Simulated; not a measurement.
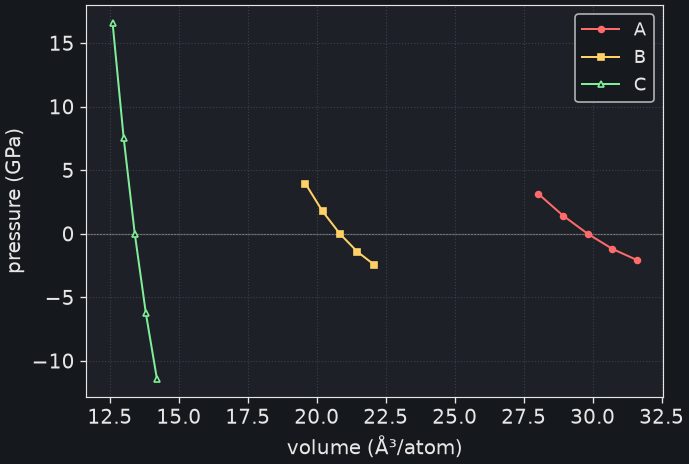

The figure shows the pressure against volume, with one curve for each compound, for As, CuPt and Sb (all in space group R-3m (No. 166)). The labels are replaced by letters.

Calculation: third-order Birch-Murnaghan fit to density functional energies at scaled volumes of the given relaxed cell, shape and atoms relaxed at each volume (as far as symmetry leaves them free); energies count from the fitted minimum; plane waves with PAW datasets, Γ-centred k mesh. Level: PBEsol, no spin polarisation.

wave cutoff 420 eV; occupations Gaussian; smearing width 0.1 eV.

> Which letter stands for which compound?

A: Sb; B: As; C: CuPt.

Run times: 15 of the runs behind this took 48 s to 2.6 min of wall time each (median 83 s), on one thread of various Arm Neoverse and Intel Xeon processors. Shared hosts; development build.
